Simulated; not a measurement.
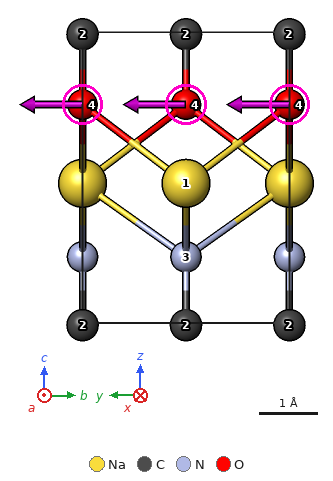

A crystal of NaCNO (Cm): O4 (one in each cell of 4 atoms) is moved along Cartesian [0 1 0], all else fixed. The picture shows the reference cell. The purple arrows give the direction of positive displacement. The ringed atoms are those of the scanned coordinate. The picture is a ball-and-stick view of the conventional cell (2 times the calculation's cell), seen along the a axis. Lengths and directions refer to the drawn axes.

Method: DFT PBE+D3(BJ), scalar-relativistic, plane waves, PAW. Set-up: plane-wave cutoff 420 eV; k-point mesh 8 × 8 × 6; occupations gaussian; smearing width 0.05 eV; no spin polarisation. Energies (free energies at the smearing named) are counted from the relaxed crystal.

```xyz
4
Lattice="3.1030 -1.7896 -0.3692 3.1030 1.7896 -0.3692 -3.2623 0.0000 5.4541" Properties=species:S:1:pos:R:3 pbc="T T T"
Na    4.5825    0.0000    1.8865
C     2.9555    0.0000    4.6755
N     0.3034    0.0000    1.1139
O     2.6599    0.0000    3.4864
```

What energies does the calculation give (the displacement: −0.60, −0.40, −0.20, 0.00, 0.10, 0.20, 0.30, 0.40, 0.50, 0.60 Å)?

Answer.
```
displacement (Å)  E − E(ref) (meV/cell)
           −0.60                   1032
           −0.40                    386
           −0.20                     79
            0.00                      0
            0.10                     19
            0.20                     79
            0.30                    196
            0.40                    386
            0.50                    663
            0.60                   1032
```

Points that are alike by symmetry were computed once.

The lowest computed point lies at the displacement 0.00 Å (0 meV/cell). The curvature at zero is about 4 eV/Å². The well is symmetric. The distortion takes the space group from Cm to P1.

Cost: 7 of the runs behind this (PBE+D3(BJ) single point; inputs of 4 atoms) took 14 to 24 s of wall time each (median 15 s), on one thread of Arm Neoverse V2. Launch command: `dft run input.yaml --threads 1 --pin off --max-ram 2560MiB --backend cpu --events-out ev --progress --plain --runs-dir out`. The hosts were shared, so the times are rough. The program was a development build.
